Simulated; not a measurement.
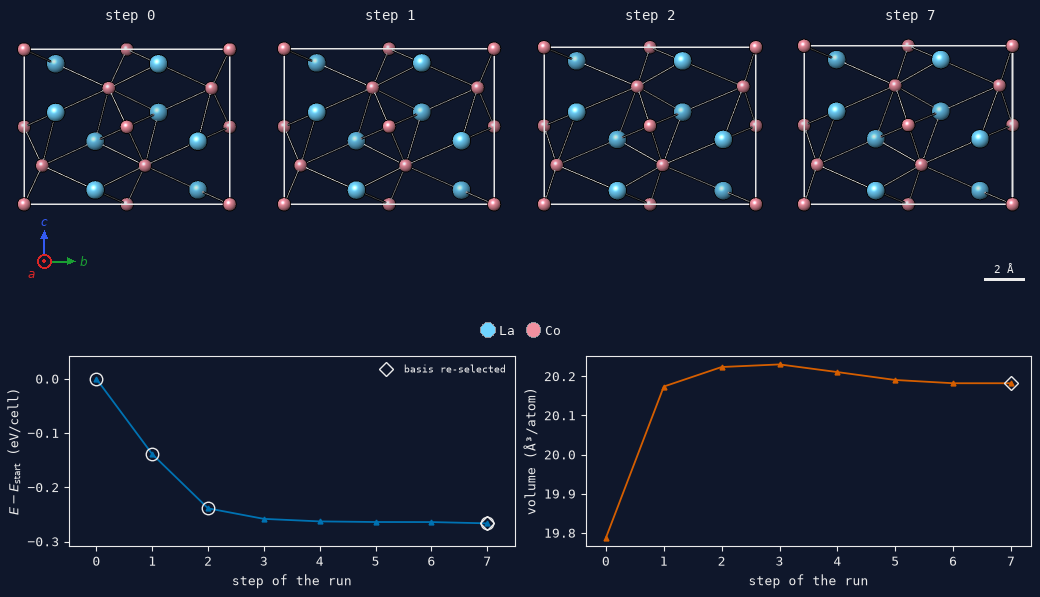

Frames of a relaxation of solid La2Co3 (set up in Cmce), marked on the history of the run. Style: ball-and-stick. Shown: the conventional cell (2 times the calculation's cell), along the a axis. Lengths and directions refer to the drawn axes.

Theory: DFT r2SCAN, scalar-relativistic, plane waves, PAW. Set-up: plane-wave cutoff 500 eV; k-point mesh 8 × 8 × 4; occupations gaussian; smearing width 0.05 eV; collinear spin; cell and atoms relaxed; force threshold 0.005 eV/Å; at most 80 steps.

Q: Describe the path.

A: After 6 accepted moves (7 points after the start) the energy has fallen by 0.266 eV per cell of the calculation. Largest force component: 0.38 eV/Å at the start, 0.0011 eV/Å at the end. The pressure goes from −0.42 to 0.01 GPa. The SCF was repeated once at an unchanged geometry on a basis and grid sized afresh for the cell, which shifted the energy by 2.4 meV per cell of the calculation at most. The largest moves relative to the cell, 0.27 Å, are those of Co atoms. Largest moves by element: Co 0.27 Å, La 0.05 Å. Cell: a 4.869 → 4.788 Å (−1.7 %), b 10.384 → 10.529 Å (+1.4 %), c 7.827 → 8.008 Å (+2.3 %). Volume +2.0 %. Among the contacts that change: Co–La 3.189 → 3.452 Å, Co–La 3.051 → 2.906 Å, La–La 3.459 → 3.545 Å, Co–La 3.026 → 3.109 Å. The space group stays Cmce (No. 64). Cost: 11 min on 8 threads of Intel(R) Xeon(R) Platinum 8259CL CPU @ 2.50GHz (Skylake/Cascade Lake), with other jobs on the host, peak memory 3.3 GiB. Energy changes below include the shifts from bases selected anew. From step 0 to 1: Co atoms move most (0.10 Å), volume +2.0 %, energy −0.139 eV per cell of the calculation. From step 1 to 2: Co atoms move most (0.20 Å), volume +0.2 %, energy −99.9 meV per cell of the calculation. From step 2 to 7: Co atoms move most (0.03 Å), volume −0.2 %, energy −27.7 meV per cell of the calculation.

```tsv
step	E − E(0), meV/atom	largest force component, eV/Å	pressure, GPa	volume, Å³/atom	note
0	0.00	0.3801	-0.42	19.788	
1	-13.89	0.3076	-1.17	20.174	
2	-23.88	0.1345	0.67	20.224	
3	-25.82	0.0877	-0.09	20.230	
4	-26.29	0.0250	-0.07	20.211	
5	-26.40	0.0075	-0.01	20.191	
6	-26.41	0.0009	0.00	20.182	
7	-26.65	0.0011	0.01	20.182	same geometry, new basis
```
